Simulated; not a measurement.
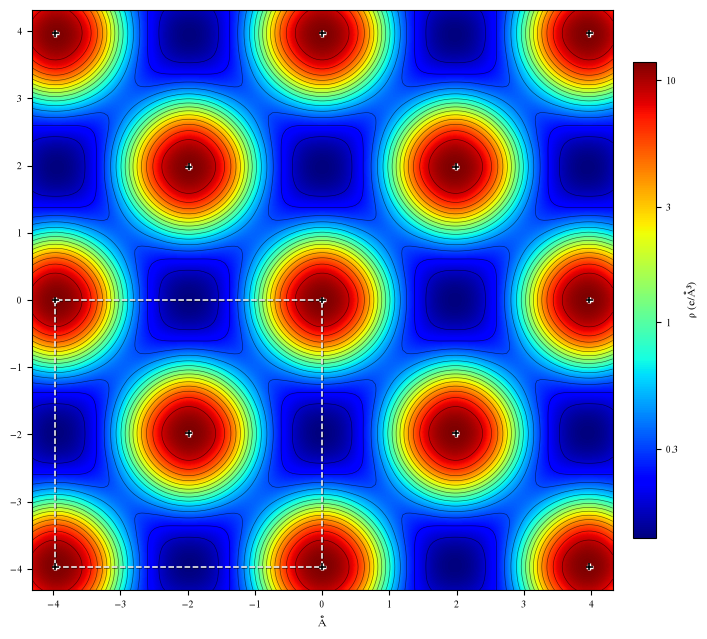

The valence pseudo-density on a plane through atoms (crosses mark nuclei in the plane).

Level of theory: DFT PBE, scalar-relativistic, plane waves, PAW.

Candidates:
A. InBi, a = 4.97 Å, b = 4.97 Å, c = 5.05 Å, α = 90.00°, β = 90.00°, γ = 90.00°. Space group P4/nmm.
B. Pt$_{16}$CO (slab), a = 5.61 Å, b = 5.61 Å, c = 26.11 Å, α = 90.00°, β = 90.00°, γ = 90.00°. Relaxed with some atoms held in place (force components of up to 0.4 eV/Å remain on those).
C. Pt, a = 3.97 Å, b = 3.97 Å, c = 3.97 Å, α = 90.00°, β = 90.00°, γ = 90.00°. Space group Fm-3m.

Question: Which system is this?

Answer: Candidate C: Pt on the (010) plane of the conventional cell, which holds Pt. Pt–Pt (2.81 Å): ρ at the midpoint is about 0.35 e/Å³.

Time and hardware: 3 timed runs behind this needed 4.9 s to 3.4 min of wall time each, on 2 to 4 threads of Arm Neoverse V1 or Intel Xeon Platinum 8375C (Ice Lake). The hosts were shared, so the times are rough. The program was a development build.
